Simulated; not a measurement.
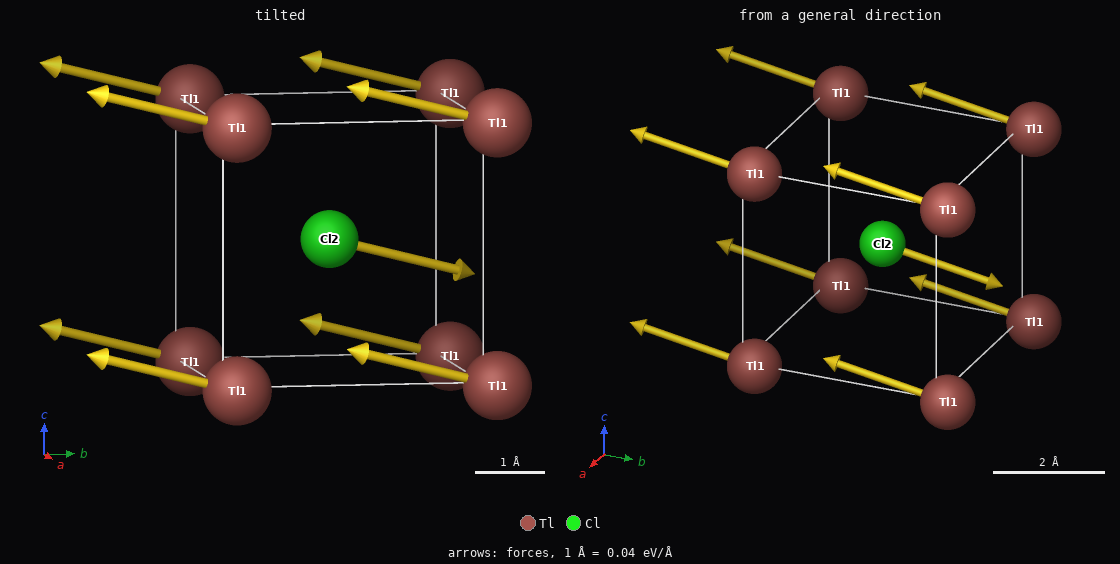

Spheres-only model, viewed slightly off an axis and from a general direction. One simulation cell is framed, with atoms on its boundary repeated. The arrows are the computed forces on the atoms.

System: TlCl. Level of theory and settings: DFT PBE, scalar-relativistic, plane waves, PAW, an energy cutoff of 420 eV, an 8×8×8 k-point mesh, Gaussian smearing of 0.02 eV, no spin polarisation.

Q: Is the structure at a minimum of the energy?

A: No. The atoms still feel forces of up to about 0.078 eV/Å, above a usual threshold of 0.01 to 0.03 eV/Å.

Q: Name the atom under the greatest force.

A: Tl1 and Cl2, about 0.078 eV/Å.

Its origin is a structure as deposited in the Crystallography Open Database. The cell was then strained or its atoms displaced on purpose. The program was used for an electronic-structure calculation on it.

Run time: the PBE single point behind this (2 atoms in its input) took 62 s of wall time on one thread (processor not recorded). Command: `dft run input.yaml --threads 1 --pin off --max-ram 1331MiB --backend cpu --events-out ev --progress --plain --runs-dir out`. The program was a development build.
